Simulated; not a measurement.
## Energy of TiSi along a strain of the cell

System: TiSi (2 atoms in the cell).
Method: Kohn-Sham DFT of a periodic cell, PBEsol, built-in PAW, no spin polarisation.

The 5 runs differ only in the geometry, by a strain of the cell at fixed fractional positions. Against run 3, the strain is εxy = η. The structure derives from a Materials Project entry.

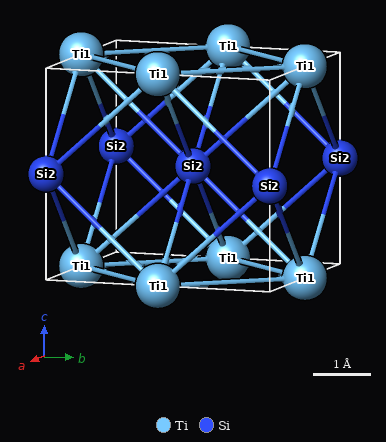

Figure 1. The structure of run 3 (ball-and-stick view of the cell 2 times as large as that of the calculation, set on its symmetry axes, seen slightly off an axis; atoms are numbered from 1 in the order of the input).

## Input of run 3
```yaml
crystal:
  lattice:
    - [1.816178, -2.117624, 0.0]
    - [1.816178, 2.117624, 0.0]
    - [0.0, 0.0, 3.803934]
  atoms:
    - { symbol: Ti, position: [0.5, 0.5, 0.0] }
    - { symbol: Si, position: [0.0, 0.0, 0.5] }
hamiltonian:
  xc: pbesol
  pseudopotentials: { kind: paw }
kpoints:
  mp_grid: { grid: [8, 8, 6] }
scf:
  occupations: { method: fermi_dirac, width: 0.05 }
output:
  forces: true
  stress: true
  eigenvalues: true
  write_density: true
  write_potential: true
  elf: true
  volumetric_format: npy
```

Command:
```bash
dft run input.yaml --threads 2 --pin off --max-ram 5632MiB --backend cpu --events-out ev --progress --plain --runs-dir out
```

Lattice vectors (Å) and fractional positions of run 3:
```
   1.816178   -2.117624    0.000000
   1.816178    2.117624    0.000000
   0.000000    0.000000    3.803934
Ti  0.500000  0.500000  0.000000
Si  0.000000  0.000000  0.500000
```

Run 4 differs from it as follows:
```diff
-    - [1.816178, -2.117624, 0.0]
-    - [1.816178, 2.117624, 0.0]
+    - [1.80558988, -2.10854311, 0.0]
+    - [1.82676612, 2.12670489, 0.0]
```

## Results, with one run withheld

| run | strain parameter η (%) | free energy per atom, from the lowest run given (meV) | pressure (GPa) |
| --- | --- | --- | --- |
| 1 | −2.0000 | 4.17 | −4.04 |
| 2 | −0.5000 | 0.27 | −4.15 |
| 3 | 0.0000 | 0.00 | −4.15 |
| 4 | 0.5000 | ? | ? |
| 5 | 1.0000 | 1.04 | −4.13 |

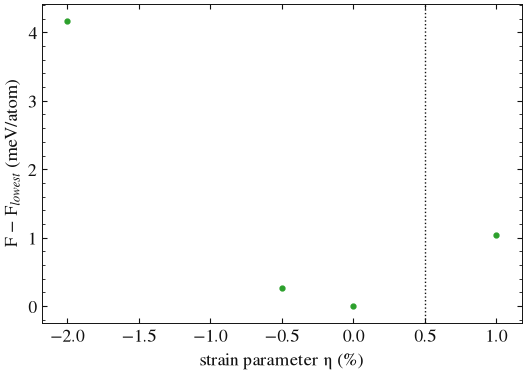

Figure 2. Free energy per atom of the runs given; the dotted line marks run 4.

Fit the runs given and predict run 4.

A quadratic polynomial in the coordinate, fitted to the 4 runs given, misses them by under 0.01 meV per atom. With x = η + 0.3750, it reads F = 0.15203 − 0.78397 x + 1.0393 x² (meV per atom). At run 4 it gives 0.26 meV per atom, and the run itself gives 0.27. The fit has its minimum at η = 0.0022 %.

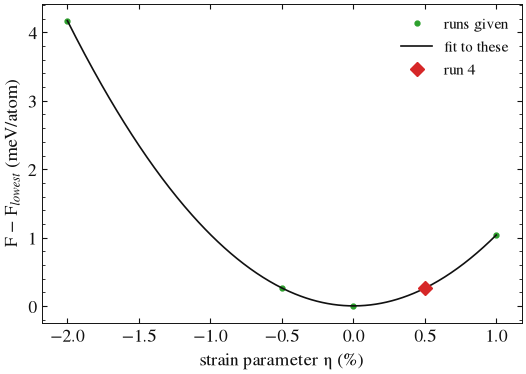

Figure 3. The fit and the withheld run.

## Output, shortened to warnings, some set-up lines, iterations and results (run 4)
```
Basis set: ecut = 420 eV, 573 PW (Γ), exchange–correlation on 40×40×54 points (8 copies of the dense FFT grid, shifted against one another)
Symmetry: 4 space group operations
k-points: 136 of 384
Initial density: superposition of atomic densities (neutral atoms: chi_scale 0, normalization atom), corrected by the library's trained network
[...]
SCF iter   1: F=—  HF=-3096.621455 eV  |F-HF|=—  |Δ(HF+E_count)|=         —  Δρ=7.18e-3  dr2=1.15e-2  ethr=1.77e-3  ⟨swp⟩=5.0  Hψ=8797  notcnv=0
SCF iter   2: F=—  HF=-3096.618682 eV  |F-HF|=—  |Δ(HF+E_count)|=   2.77e-3  Δρ=3.47e-3  dr2=2.83e-3  ethr=7.16e-5  ⟨swp⟩=2.0  Hψ=3220  notcnv=0
SCF iter   3: F=—  HF=-3096.618034 eV  |F-HF|=—  |Δ(HF+E_count)|=   6.49e-4  Δρ=2.41e-4  dr2=1.39e-5  ethr=1.77e-5  ⟨swp⟩=2.9  Hψ=3117  notcnv=0
SCF iter   4: F=—  HF=-3096.617978 eV  |F-HF|=—  |Δ(HF+E_count)|=   5.53e-5  Δρ=9.26e-5  dr2=4.93e-6  ethr=8.66e-8  ⟨swp⟩=2.0  Hψ=2259  notcnv=0
SCF iter   5: F=-3096.617977 eV  HF=-3096.617977 eV  |F-HF|=1.38e-8  |Δ(HF+E_count)|=   1.47e-6  Δρ=1.62e-5  dr2=3.10e-8  ethr=3.08e-8  ⟨swp⟩=2.0  Hψ=2121  notcnv=0
SCF iter   6: F=-3096.617977 eV  HF=-3096.617977 eV  |F-HF|=5.77e-9  |Δ(HF+E_count)|=   1.95e-8  Δρ=4.37e-6  dr2=6.41e-9  ethr=1.94e-10  ⟨swp⟩=4.7  Hψ=8071  notcnv=0
SCF 1 converged in 6 iterations: F = -3096.617977 eV  dr2 = 6.41e-9
SCF converged after 6 iterations
Free energy (F): -3096.617977 eV
Harris-Foulkes:  -3096.617977 eV  (|F-HF|=5.77e-9)
Internal energy: -3096.606675 eV  (E = F + TS)
E sigma→0 (E₀):  -3096.612326 eV
Entropy (-TS):   -0.011301 eV (-5.651 meV/atom)
Fermi energy:    13.266715 eV
--- Per-component energies (eV) ---
  E_band       = -128.895095
  E_kinetic    = 316.394292
  E_local      = -959.407419  (includes V_loc(G=0)·N_el)
  E_nonlocal   = 35.165985
  E_hartree    = 411.847928
  E_xc         = -153.503273
  E_vxc        = -171.149462  (∫ρ·V_xc dr)
  E_paw        = -1521.745977  (= ΣΔE_a)
  E_vpaw       = -173.591446  (= ΣTr[D̂ρ^β])
  E_aug_tail   = 0.000135  (compensation charges beyond the density's cutoff)
  E_ewald      = -1225.529291
  E_core_change = 0.170945  (= ΣΔE_core)
  E_smearing   = -0.011301  (= −TS)
  E_closure    = 0.000000  (closes the sum)
  Σ components = -3096.617977   (vs F -3096.617977, Δ=0.00e0)
--- Forces (eV/Å), atoms counted from 1 ---
  atom   1  Ti     0.00000000     0.00000000     0.00000000
  atom   2  Si     0.00000000     0.00000000     0.00000000
  max |Σ_I F_I| component: 2.47e-32 eV/Å
--- Stress (GPa, compression-positive) ---
       -3.312778      -0.597514       0.000000
       -0.597514      -5.510449       0.000000
        0.000000       0.000000      -3.612698
  P = ⅓ Tr σ = -4.1453 GPa (-41.453 kbar)
```

Run times: 5 timed runs behind this (PBEsol single point; inputs of 2 atoms) took 1.5 to 2.3 s of wall time each (median 2.2 s), on 2 threads of Arm Neoverse V1. The hosts were shared, so the times are rough. The program was a development build.
